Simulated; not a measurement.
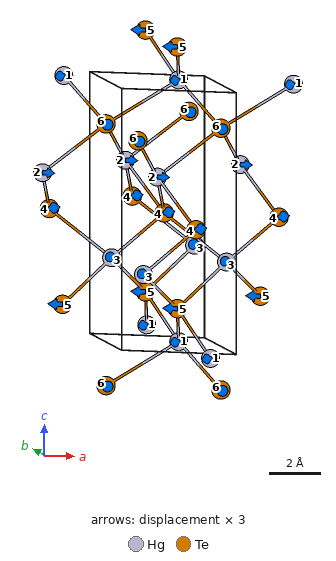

A relaxation of a crystal of HgTe (set up in P3_221). The starting structure is drawn; blue arrows show the displacements (the part carried along by the change of the cell is left out), 3 times their true length.

Style: ball-and-stick. Shown: the cell of the calculation, slightly off an axis.

Method: DFT PBEsol+D3(BJ), scalar-relativistic, plane waves, PAW.

The input:
```yaml
crystal:
  lattice:
    - [4.6629258666, 0.0, 0.0]
    - [-2.3314629333, 4.0382122564, 0.0]
    - [0.0, 0.0, 10.4080035]
  atoms:
    - { symbol: Hg, position: [0.68831917, 0.68831917, 0.0] }
    - { symbol: Hg, position: [0.31168083, 0.0, 0.66666667] }
    - { symbol: Hg, position: [0.0, 0.31168083, 0.33333333] }
    - { symbol: Te, position: [0.5137172, 0.5137172, 0.5] }
    - { symbol: Te, position: [0.4862828, 0.0, 0.16666667] }
    - { symbol: Te, position: [0.0, 0.4862828, 0.83333333] }
basis:
  ecutwfc: 420
kpoints:
  mp_grid: { grid: [6, 6, 4] }
hamiltonian:
  xc: pbesol
  dispersion: d3bj
scf:
  occupations: { method: gaussian, width: 0.02 }
output:
  forces: true
  stress: true
  eigenvalues: true
relax:
  adjacent_minimum: "off"
  f_tol: 0.005
  max_steps: 80
  cell: { stress_tol: 0.05 }
```

Command:
```bash
dft run input.yaml --threads 1 --pin off --max-ram 2560MiB --backend cpu --events-out ev --progress --plain --runs-dir out
```

Question: What happened in the run?

Answer: The largest moves relative to the cell, 0.21 Å, are those of Te4, Te5 and Te6. Te4 goes along [1 1 0]. Largest moves by element: Te 0.21 Å, Hg 0.18 Å. Cell: a = b 4.663 → 4.390 Å (−5.9 %), c 10.408 → 10.040 Å (−3.5 %). Volume −14.5 %. Near-neighbour distances that change, for instance: Hg1–Te5 3.343 → 3.021 Å, Hg1–Te5 (another image) 2.716 → 2.730 Å. Bond angles that change, for instance: Hg1–Te5–Hg3 157.1° → 160.9°, Te5–Hg1–Te6 169.2° → 166.9°, Te5–Hg1–Te6 86.6° → 88.8°. The space group stays P3_221 (No. 154). After 4 accepted moves (5 points after the start) the energy has fallen by 67.4 meV per atom. The largest force component goes from 0.041 to 0.0019 eV/Å. The pressure goes from −3.43 to −0.04 GPa. At 1 point the geometry stayed and the basis and grid were re-selected for the new cell (energy shift of 0.9 meV per atom at most each time). Cost: 2.5 min on 1 thread of Arm Neoverse V2, with other jobs on the host, peak memory 0.53 GiB.
